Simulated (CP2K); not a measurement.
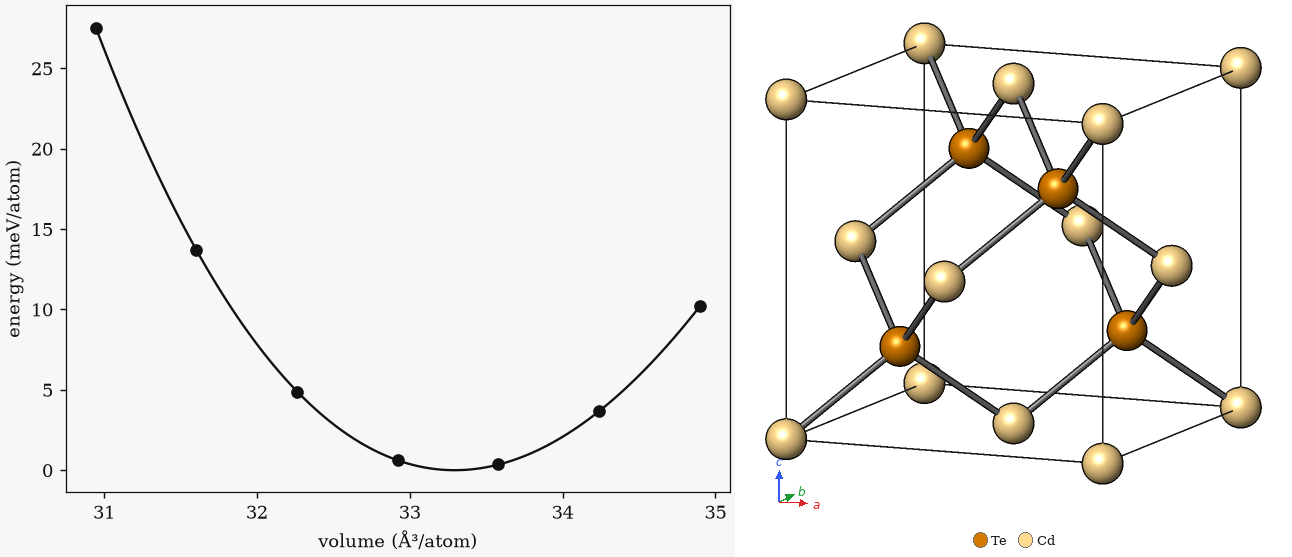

Figure. Energy against volume for CdTe, space group F-43m (No. 216). The conventional cell is drawn beside the plot.

A third-order Birch–Murnaghan fit gives V0 = 33.29 Å³/atom, B0 = 46.3 GPa and B′ = 4.8. The energy is 27.54 meV/atom at volume 30.95 Å³/atom and 10.19 meV/atom at 34.90 Å³/atom; the lowest computed point is at volume 33.58 Å³/atom (0.36 meV/atom), in a single well.

Calculation (CP2K 2026.2): DFT in Gaussian orbitals with a plane-wave density, no spin polarisation; energies at scaled volumes of the given cell, shape and fractions fixed, counted from the fit's minimum, third-order Birch-Murnaghan fit. Level: LDA.

- k mesh: 7×7×7
- occupations: Fermi–Dirac
- smearing width: 0.05 eV
- potentials: GTH PADE with UZH TZVP basis
- density cutoff: 6123 eV
- program settings: ngrids 4, basis sets Te TZVP-MOLOPT-PBE-GTH-q6, basis sets Cd TZVP-MOLOPT-PBE-GTH-q12, cutoff ry 450 Ry, rel cutoff ry 60 Ry

Structure:
```
CELL_PARAMETERS angstrom
4.53255 0.00000 0.00000
2.26628 3.92531 0.00000
2.26628 1.30844 3.70082
ATOMIC_POSITIONS crystal
Te 0.75000 0.75000 0.75000
Cd 0.00000 0.00000 0.00000
```

The LDA equation of state behind this (2 atoms in its input) needed 1.9 min (wall time) on 2 threads of Arm Neoverse N1. The host was shared, so the time is rough.
